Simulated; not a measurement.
# Calculations on MnV

Part 1: Relaxation

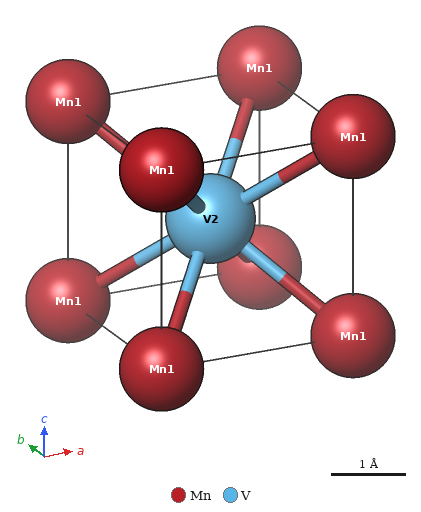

This is the input geometry for a relaxation of a crystal of MnV (set up in Pm-3m). Style: ball-and-stick. Shown: the cell of the calculation, from a free direction.

The calculation used DFT PBE, scalar-relativistic, plane waves, PAW.

Input
```yaml
crystal:
  lattice:
    - [2.9, 0.0, 0.0]
    - [0.0, 2.9, 0.0]
    - [0.0, 0.0, 2.9]
  atoms:
    - { symbol: Mn, position: [0.0, 0.0, 0.0] }
    - { symbol: V, position: [0.5, 0.5, 0.5] }
basis:
  ecutwfc: 420
kpoints:
  mp_grid: { grid: [14, 14, 14] }
hamiltonian:
  xc: pbe
scf:
  occupations: { method: gaussian, width: 0.1 }
output:
  forces: true
  stress: true
  eigenvalues: true
relax:
  adjacent_minimum: "off"
  f_tol: 0.005
  max_steps: 80
  cell: { stress_tol: 0.05 }
```

Question: Predict the outcome.

Answer: The energy falls by 7.7 meV per atom in 2 accepted moves (3 points after the start). All forces vanish by symmetry, so only the cell relaxes. The pressure goes from −6.73 to 0.04 GPa. The SCF was repeated once at an unchanged geometry on a basis and grid sized afresh for the cell, which shifted the energy by 0.2 meV per atom at most. The atoms keep their places relative to the cell (all moves are under 0.005 Å). The drawn cell changes as follows: a = b = c 2.900 → 2.871 Å (−1.0 %); the volume changes by −2.9 %. Some distances before and after: V2–V2 2.900 → 2.871 Å, Mn1–V2 2.511 → 2.487 Å. The space group stays Pm-3m (No. 221). The run took roughly 11 core-seconds on a shared host.

After the run, drawn alike:

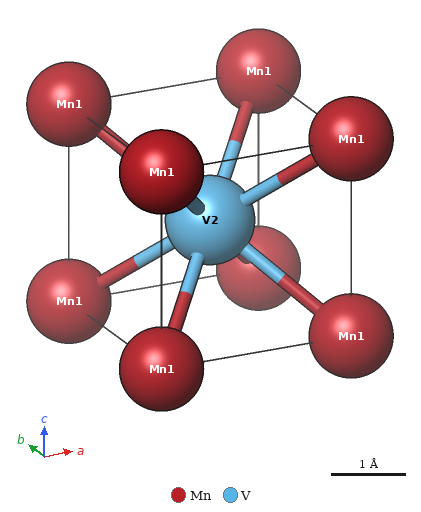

Part 2: A change

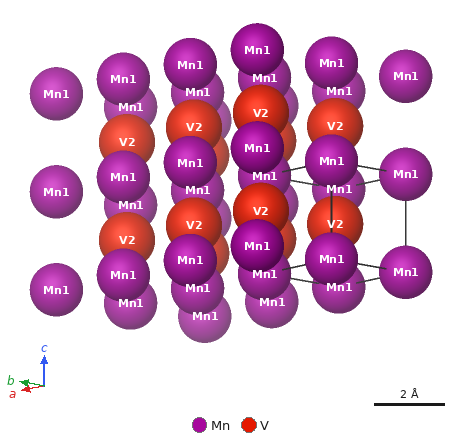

The starting point is solid MnV (set up in Pm-3m). Style: spheres-only. Shown: the cell of the calculation, repeated 3 × 2 × 2 with one cell outlined, from a free direction.

Level of theory: DFT PBE, scalar-relativistic, plane waves, PAW. Settings: plane-wave cutoff 420 eV; k-point mesh 14 × 14 × 14; occupations gaussian; smearing width 0.1 eV; no spin polarisation.

Now this is done to it. Uniaxial strain along c, −3.0 %, is applied. The a and b axes and the atoms are relaxed.

Question: What does the calculation give for the changed structure?

Answer: The drawn cell changes as follows: a = b 2.871 → 2.889 Å (+0.6 %), c 2.871 → 2.785 Å (−3.0 %); the volume changes by −1.8 %. No atom moves by more than 0.005 Å relative to the cell. Among the bonded contacts that change: Mn–Mn 2.871 → 2.785 to 2.889 Å, V–V 2.871 → 2.785 to 2.889 Å, Mn–V 2.487 → 2.472 Å. The space group (tolerance 0.01 Å) goes from Pm-3m (No. 221) to P4/mmm (No. 123). It costs 16.2 meV per atom. Pressure: 0.0 GPa before, 4.9 GPa after. The principal stresses (compression positive) are 14.6 GPa along c and none across it.

Drawn alike, the variant:

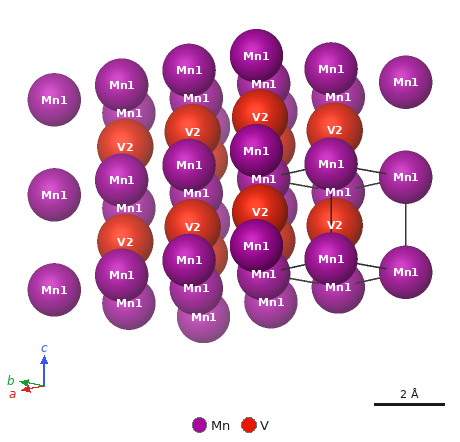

Part 3: Series

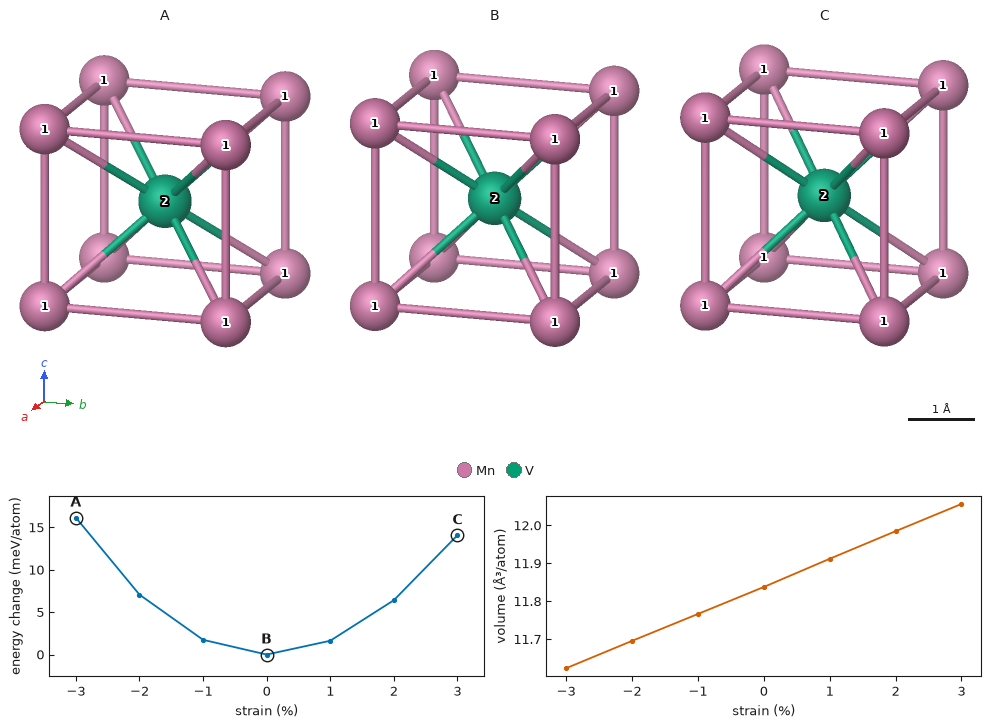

Members of a series of calculations on a crystal of MnV (set up in Pm-3m), marked on the first curve. Style: ball-and-stick. Shown: the cell of the calculation, slightly off an axis.

The calculation used DFT PBE, scalar-relativistic, plane waves, PAW. Settings: plane-wave cutoff 420 eV; k-point mesh 14 × 14 × 14; occupations gaussian; smearing width 0.1 eV; no spin polarisation.

Q: Which kind of strain is it, and how does the structure respond?

A: Uniaxial strain along c; a, b and atoms relaxed. A (strain −3.0 %): energy change 16.2 meV/atom, volume 11.62 Å³ per atom. B (strain 0.0 %): energy change 0.0 meV/atom, volume 11.84 Å³ per atom. C (strain 3.0 %): energy change 14.1 meV/atom, volume 12.06 Å³ per atom. The rest compares A with C. The drawn cell changes as follows: a = b 2.889 → 2.855 Å (−1.2 %), c 2.785 → 2.958 Å (+6.2 %); the volume changes by +3.7 %. Among the bonded contacts that change: Mn–Mn 2.785 → 2.958 Å, V–V 2.785 → 2.958 Å, Mn–Mn 2.889 → 2.855 Å.
